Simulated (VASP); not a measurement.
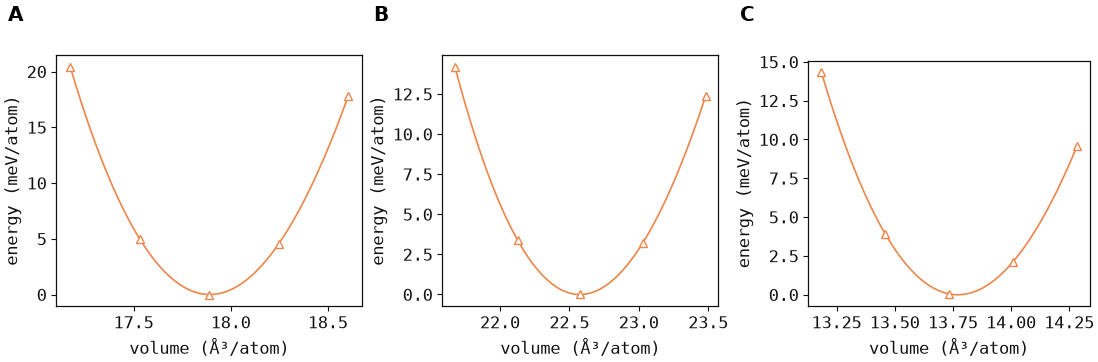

Each panel shows the energy against volume for one of these solids: Sb₂Pt, Pa-3 (No. 205); SiO₂, P4_12_12 (No. 92); Ta, Im-3m (No. 229).

Method: plane-wave DFT, no spin polarisation; energies at scaled volumes of the given cell, shape and fractions fixed, counted from the fit's minimum, third-order Birch-Murnaghan fit (VASP 6.6.1). Level: PBE with D3(BJ).

Which panel belongs to which solid?

A is Ta (energy from 0.00 meV/atom to 20.42 meV/atom, V0 17.89 Å³/atom, B0 213 GPa); B is Sb₂Pt (energy from 0.00 meV/atom to 14.19 meV/atom, V0 22.57 Å³/atom, B0 117 GPa); C is SiO₂ (energy from 0.05 meV/atom to 14.34 meV/atom, V0 13.77 Å³/atom, B0 171 GPa).

For Sb₂Pt, limits of the calculation: spin-orbit coupling left out, heavy elements.

For SiO₂, limits of the calculation: the atomic fractions, and in a volume scan the shape, are frozen while scaling, which makes layered, chain and framework solids too stiff.

Timing: 17 timed runs behind this (PBE+D3(BJ) equation of state) took 6.3 s to 3.4 min of wall time each (median 38 s), on 1 to 4 MPI ranks of Intel Xeon Platinum 8488C (Sapphire Rapids). Launch command of the longest: `mpirun -np 4 vasp_std > vasp.out`. The hosts were shared, so the times are rough.
